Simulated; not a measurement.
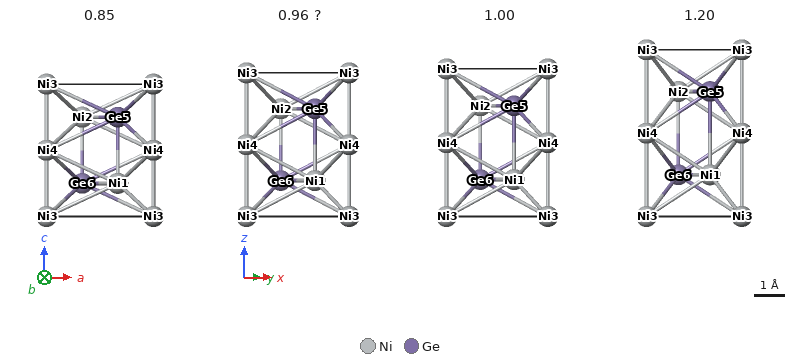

Energy scan for crystalline Ni2Ge (P6_3/mmc), in which the ratio of the cell's length along z to its lengths across, counted as 1 for the reference, is changed at fixed volume (a c/a path), with the atoms kept at their fractional coordinates. x, y and z are the Cartesian axes of the input. The picture is a ball-and-stick view of the cell of the calculation, seen along the b axis.

Method: DFT PBEsol, scalar-relativistic, plane waves, PAW. Set-up: plane-wave cutoff 420 eV; k-point mesh 18 × 18 × 10; occupations gaussian; smearing width 0.15 eV; no spin polarisation. Energies (free energies at the smearing named) are counted from the relaxed crystal.

```
axial ratio over its reference value  E − E(ref) (meV/atom)
                                0.85                  190.7
                                0.92                   44.8
                                0.96                      ?
                                1.00                    0.0
                                1.05                   12.9
                                1.10                   46.3
                                1.20                  156.5
```

Question: Estimate the missing energy from the other rows, and compare with the calculation.

Answer: A straight line between the two neighbours gives 22.4 meV/atom. A cubic through the four nearest rows (0.85, 0.92, 1.00, 1.05) gives, with Lagrange weights, (−0.0686)(190.7) + (0.5440)(44.8) + (0.6600)(0.0) + (−0.1354)(12.9) = 9.5 meV/atom. The calculation gives 10.1 meV/atom, so the cubic is 0.6 meV/atom too low and the straight line 12.3 meV/atom too high, as the curve bends upwards here.

The whole profile:

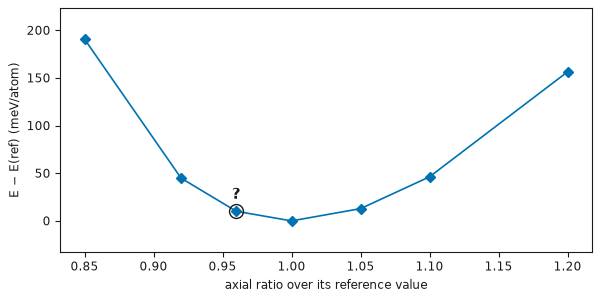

Timing: 7 of the runs behind this (PBEsol single point; inputs of 6 atoms) took 35 to 49 s of wall time each (median 39 s), on one thread of Intel Xeon Platinum 8375C (Ice Lake). Launch command: `dft run input.yaml --threads 1 --pin off --max-ram 2560MiB --backend cpu --events-out ev --progress --plain --runs-dir out`. The hosts were shared, and the program was a development build.
